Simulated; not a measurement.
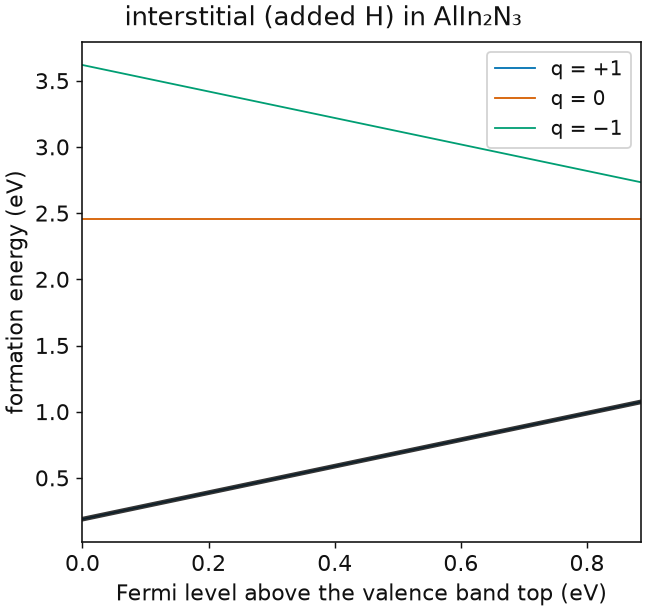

**Figure.** Formation energy of each charge state against the Fermi level for interstitial (added H) in AlIn₂N₃. The thick line follows the lowest charge state; the axis spans the host's computed gap.

Of the charges run, +1 is the lowest at every Fermi level in the gap, so no transition level between them lies inside it. Of the charges run, the lowest is +1 at the valence band top, +1 at mid-gap and +1 at the conduction band bottom, 0.89 eV higher. With the Fermi level at mid-gap the formation energy is 0.6 eV against the elements' standard states.

Computed with an electronic-structure code: charge states of a point defect in a periodic supercell, each relaxed, energies over the elements' standard states with the Fermi level at the host's valence band top, point-charge and potential alignment terms added, no band filling term, levels over that top; plane waves with PAW datasets; energies extrapolated to zero smearing. Level: PBE, allowed.

host atoms in supercell 48; wave cutoff 420 eV; k mesh 2×2×2; occupations Gaussian; smearing width 0.01 eV; k shift (0.5, 0.5, 0.5) (mesh steps); start displacement 0 Å; defect kind interstitial; added element H; defect place (0, 0, 0.1667) (fraction of the host cell vector); host gap 0.885 eV; static dielectric xx yy zz (11.82, 11.79, 13.5).

Cell as given: a = 5.937 Å, b = 5.937 Å, c = 5.500 Å, α = 90.00°, β = 90.00°, γ = 59.85°; 12 atoms.

Limits of the calculation: charged cell in a neutralising background; coarse k mesh; small supercell; symmetry that the supercell leaves at the site kept.

Wall-clock times: PBE single point (48 atoms), 8.7 s; PBE relaxation (3 runs, 49 atoms), 58 to 95 s each. They ran on 4 threads of Intel Xeon Platinum 8488C (Sapphire Rapids). Launch command: `dft run input.yaml --threads 4 --pin off --max-ram 10240MiB --backend cpu --events-out ev --progress --plain --runs-dir out`. The times give a sense of scale, and aren't a controlled comparison. The machines were shared, so the times are rough. The program was a development build.
